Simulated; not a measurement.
## Two runs on Mo

System: Mo (Im-3m, 1 atom in the cell).
Method of run 1: Kohn-Sham DFT of a periodic cell, LDA, built-in PAW, no spin polarisation.

The structure derives from a Materials Project entry. Text and figures count atoms from 1; the logs count them from 0 in places.

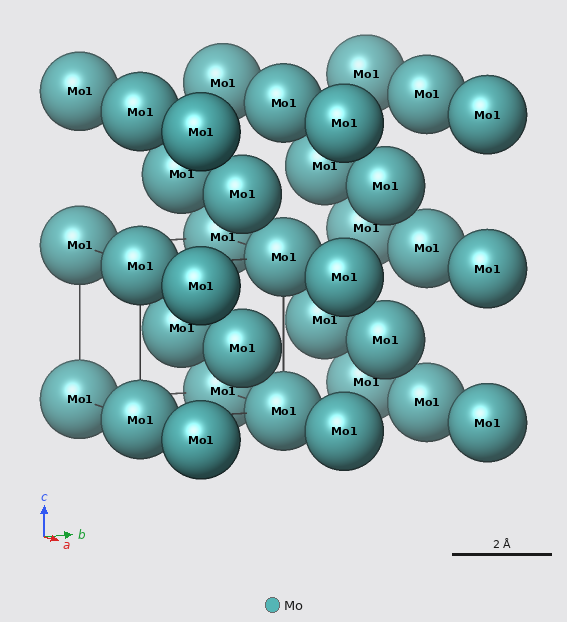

**Figure 1.** The input geometry (spheres-only view of the cell 2 times as large as that of the calculation, set on its symmetry axes, repeated 2 × 2 × 2, seen slightly off an axis; atoms are numbered from 1 in the order of the input).

**Input file, run 1**
```yaml
crystal:
  lattice:
    - [-1.5838089719, 1.5838089719, 1.5838089719]
    - [1.5838089719, -1.5838089719, 1.5838089719]
    - [1.5838089719, 1.5838089719, -1.5838089719]
  atoms:
    - { symbol: Mo, position: [0.0, 0.0, 0.0] }
hamiltonian:
  xc: lda
  pseudopotentials: { kind: paw }
kpoints:
  mp_grid: { grid: [12, 12, 12] }
scf:
  occupations: { method: fermi_dirac, width: 0.05 }
output:
  forces: true
  stress: true
  eigenvalues: true
```

Launched with:
```bash
dft run input.yaml --threads 2 --pin off --max-ram 5632MiB --backend cpu --events-out ev --progress --plain --runs-dir out
```

Hardware: 2 threads of Arm Neoverse V2, 112 GiB of memory available, shared host.

**Output, shortened to warnings, some set-up lines, iterations and results (run 1)**
```
Basis set: ecut = 420 eV, 321 PW (Γ)
Symmetry: 48 space group operations
k-points: 72 of 1728
Initial density: superposition of atomic densities (neutral atoms: chi_scale 0, normalization atom), corrected by the library's trained network
[...]
SCF iter   1: F=—  HF=-4842.837925 eV  |F-HF|=—  |Δ(HF+E_count)|=         —  Δρ=6.51e-3  dr2=1.50e-3  ethr=1.77e-3  ⟨swp⟩=5.1  Hψ=4688  notcnv=0
SCF iter   2: F=—  HF=-4842.837650 eV  |F-HF|=—  |Δ(HF+E_count)|=   2.75e-4  Δρ=3.23e-3  dr2=3.32e-4  ethr=1.07e-5  ⟨swp⟩=2.0  Hψ=1571  notcnv=0
SCF iter   3: F=—  HF=-4842.837628 eV  |F-HF|=—  |Δ(HF+E_count)|=   2.24e-5  Δρ=5.49e-4  dr2=3.53e-5  ethr=2.37e-6  ⟨swp⟩=3.0  Hψ=1293  notcnv=0
SCF iter   4: F=—  HF=-4842.837613 eV  |F-HF|=—  |Δ(HF+E_count)|=   1.46e-5  Δρ=1.01e-4  dr2=6.51e-7  ethr=2.52e-7  ⟨swp⟩=2.5  Hψ=1205  notcnv=0
SCF iter   5: F=—  HF=-4842.837613 eV  |F-HF|=—  |Δ(HF+E_count)|=   4.30e-8  Δρ=6.32e-5  dr2=2.56e-7  ethr=4.65e-9  ⟨swp⟩=2.0  Hψ=1294  notcnv=0
SCF iter   6: F=-4842.837613 eV  HF=-4842.837613 eV  |F-HF|=2.34e-8  |Δ(HF+E_count)|=   1.06e-7  Δρ=2.22e-5  dr2=2.95e-8  ethr=7.14e-10  ⟨swp⟩=2.1  Hψ=2939  notcnv=0
SCF 1 converged in 6 iterations: F = -4842.837613 eV  dr2 = 2.95e-8
SCF converged after 6 iterations
Free energy (F): -4842.837613 eV
Harris-Foulkes:  -4842.837613 eV  (|F-HF|=2.34e-8)
Internal energy: -4842.835146 eV  (E = F + TS)
E sigma→0 (E₀):  -4842.836380 eV
Entropy (-TS):   -0.002467 eV (-2.467 meV/atom)
Fermi energy:    20.365264 eV
--- Per-component energies (eV) ---
  E_band       = -63.501697
  E_kinetic    = 440.378697
  E_local      = -801.174303  (includes V_loc(G=0)·N_el)
  E_nonlocal   = 147.497217
  E_hartree    = 262.677206
  E_xc         = -182.172344
  E_vxc        = -228.331087  (∫ρ·V_xc dr)
  E_paw        = -3089.245773  (= ΣΔE_a)
  E_vpaw       = -147.222721  (= ΣTr[D̂ρ^β])
  E_aug_tail   = 0.000030  (compensation charges beyond the density's cutoff)
  E_ewald      = -1621.268694
  E_core_change = 0.472816  (= ΣΔE_core)
  E_smearing   = -0.002467  (= −TS)
  E_closure    = -0.000000  (closes the sum)
  Σ components = -4842.837613   (vs F -4842.837613, Δ=0.00e0)
--- Forces (eV/Å), atoms counted from 1 ---
  atom   1  Mo    -0.00000000     0.00000000     0.00000000
  max |Σ_I F_I| component: 1.03e-32 eV/Å
--- Stress (GPa, compression-positive) ---
      -14.214767      -0.000000       0.000000
       -0.000000     -14.214767      -0.000000
        0.000000       0.000000     -14.214767
  P = ⅓ Tr σ = -14.2148 GPa (-142.148 kbar)
```

Run 2 used a changed input.

**The two runs side by side**

| quantity | run 1 | run 2 |
| --- | --- | --- |
| outcome | converged | converged |
| free energy per atom (eV) | −4842.8376 | −4967.6108 |
| energy per atom, smearing taken to zero (eV) | −4842.8364 | −4967.6095 |
| gap on the mesh (eV) | 0.00 | 0.00 |
| pressure (GPa) | −14.21 | −4.49 |
| largest force (eV/Å) | 0.000 | 0.000 |
| SCF iterations | 6 | 6 |
| irreducible k-points | 72 | 72 |
| plane waves at Γ | 321 | 381 |
| wall time (shared host) | 0.51 s | 1.1 s |

Which change of the input explains these differences?

The change (lines with − go, lines with + come):
```diff
-  xc: lda
+  xc: r2scan
```

The total energies belong to different methods, so their difference says nothing on which is more stable or more accurate. The pressure goes from −14.21 to −4.49 GPa. The functional changes from LDA to r2SCAN. The number of SCF iterations is the same. The default cutoff goes from 420 to 500 eV with the change. The plane waves at Γ go from 321 to 381.

**Output, shortened to warnings, some set-up lines, iterations and results (run 2)**
```
Basis set: ecut = 500 eV, 381 PW (Γ), exchange–correlation on 96×96×96 points (64 copies of the dense FFT grid, shifted against one another)
Symmetry: 48 space group operations
k-points: 72 of 1728
Initial density: superposition of atomic densities (neutral atoms: chi_scale 0, normalization atom), corrected by the library's trained network
[...]
SCF iter   1: F=—  HF=-4967.610618 eV  |F-HF|=—  |Δ(HF+E_count)|=         —  Δρ=9.57e-3  dr2=1.06e-2  dr2_τ=2.03e-2  ethr=1.77e-3  ⟨swp⟩=5.3  Hψ=4878  notcnv=0
SCF iter   2: F=—  HF=-4967.610464 eV  |F-HF|=—  |Δ(HF+E_count)|=   1.54e-4  Δρ=3.38e-3  dr2=3.36e-4  dr2_τ=4.47e-4  ethr=7.56e-5  ⟨swp⟩=2.9  Hψ=2118  notcnv=0  defer=4
SCF iter   3: F=—  HF=-4967.610741 eV  |F-HF|=—  |Δ(HF+E_count)|=   2.77e-4  Δρ=1.51e-3  dr2=6.49e-5  dr2_τ=1.51e-5  ethr=2.40e-6  ⟨swp⟩=1.2  Hψ=860  notcnv=0  defer=4
SCF iter   4: F=—  HF=-4967.610814 eV  |F-HF|=—  |Δ(HF+E_count)|=   7.29e-5  Δρ=6.30e-5  dr2=2.27e-7  dr2_τ=4.50e-8  ethr=4.64e-7  ⟨swp⟩=3.0  Hψ=1338  notcnv=0  defer=4
SCF iter   5: F=-4967.610814 eV  HF=-4967.610814 eV  |F-HF|=3.99e-9  |Δ(HF+E_count)|=   6.71e-8  Δρ=8.96e-6  dr2=9.10e-9  dr2_τ=3.03e-9  ethr=1.62e-9  ⟨swp⟩=2.1  Hψ=1223  …
SCF iter   6: F=-4967.610814 eV  HF=-4967.610814 eV  |F-HF|=4.91e-11  |Δ(HF+E_count)|=  8.22e-10  Δρ=1.09e-6  dr2=1.24e-10  dr2_τ=7.85e-12  ethr=6.50e-11  ⟨swp⟩=2.2  Hψ=2642  …
SCF 1 converged in 6 iterations: F = -4967.610814 eV  dr2 = 1.24e-10
SCF converged after 6 iterations
Free energy (F): -4967.610814 eV
Harris-Foulkes:  -4967.610814 eV  (|F-HF|=4.91e-11)
Internal energy: -4967.608200 eV  (E = F + TS)
E sigma→0 (E₀):  -4967.609507 eV
Entropy (-TS):   -0.002613 eV (-2.613 meV/atom)
Fermi energy:    20.642019 eV
--- Per-component energies (eV) ---
  E_band       = -72.949242
  E_kinetic    = 439.166091
  E_local      = -793.080419  (includes V_loc(G=0)·N_el)
  E_nonlocal   = 142.076908
  E_hartree    = 261.118253
  E_xc         = -178.328739
  E_vxc        = -256.003601  (∫ρ·V_xc dr)
  E_paw        = -3217.070401  (= ΣΔE_a)
  E_vpaw       = -144.309796  (= ΣTr[D̂ρ^β])
  E_aug_tail   = 0.000003  (compensation charges beyond the density's cutoff)
  E_vtau       = 16.964751  (kinetic-family band-sum trace: ∫τ·v_τ [+ j·A + Jᵃ·Aᵃ] dr)
  E_ewald      = -1621.268694
  E_core_change = -0.221204  (= ΣΔE_core)
  E_smearing   = -0.002613  (= −TS)
  E_closure    = -0.000000  (closes the sum)
  Σ components = -4967.610814   (vs F -4967.610814, Δ=0.00e0)
--- Forces (eV/Å), atoms counted from 1 ---
  atom   1  Mo    -0.00000000     0.00000000    -0.00000000
  max |Σ_I F_I| component: 4.62e-32 eV/Å
--- Stress (GPa, compression-positive) ---
       -4.494749      -0.000000      -0.000000
        0.000000      -4.494749       0.000000
        0.000000       0.000000      -4.494749
  P = ⅓ Tr σ = -4.4947 GPa (-44.947 kbar)
```

For run 1: The cell is under a tension of 14.2 GPa at this level, so it is not at its volume of zero pressure.
